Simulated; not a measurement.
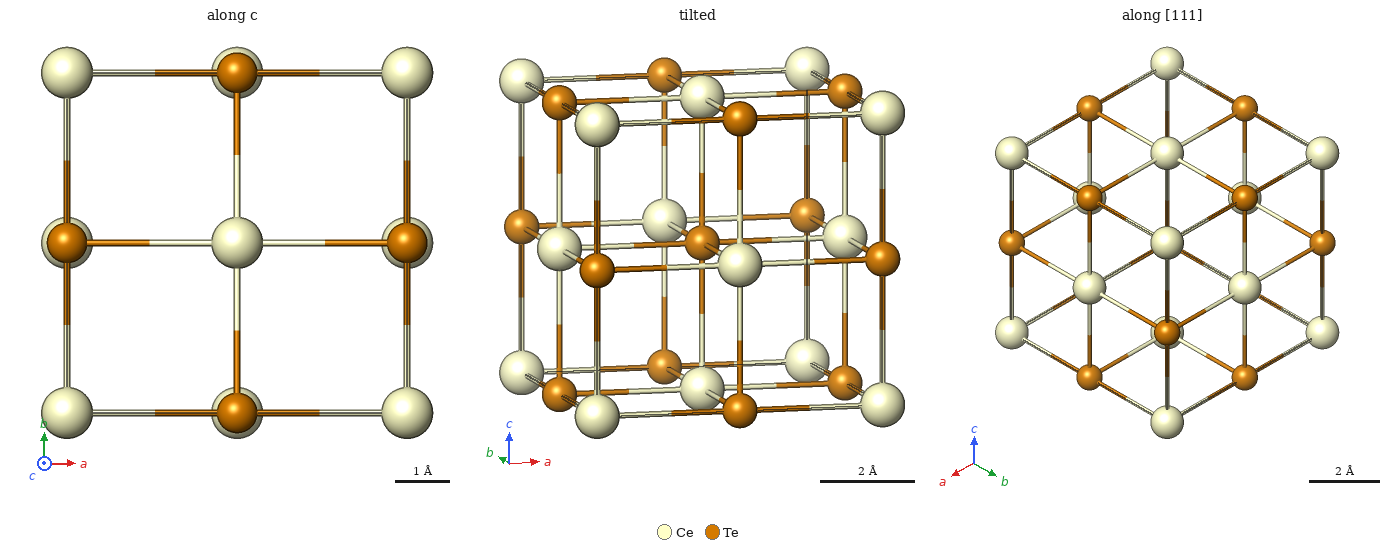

Drawn in the ball-and-stick manner and seen along the c axis, slightly off an axis and along [111]. The box is the conventional unit cell; atoms on or close to its faces, edges and corners are drawn wherever they repeat.

Cell constants: a = 6.346 Å, b = 6.346 Å, c = 6.346 Å, α = 90.00°, β = 90.00°, γ = 90.00°.

> Work out the formula from the picture.

CeTe. The cell holds 4 Ce, 4 Te, counting shared atoms by their share.

> What lattice type does the structure have?

Face-centred cubic.

> What is the Hermann-Mauguin symbol of the space group?

Fm-3m (No. 225), with Ce on 4a and Te on 4b.

> Name the structure type.

Rock salt (NaCl type).

> Describe the bonded network.

The bonds build a three-dimensional framework.

Provenance: a structure as deposited in the Crystallography Open Database. Earlier steps of the study may have refined or changed the cell and positions. It was run through an electronic-structure code as a DFT input.

Time and hardware: the run behind this (2 atoms in its input) needed 6.2 min of wall time on one thread (processor not recorded). The program was a development build.
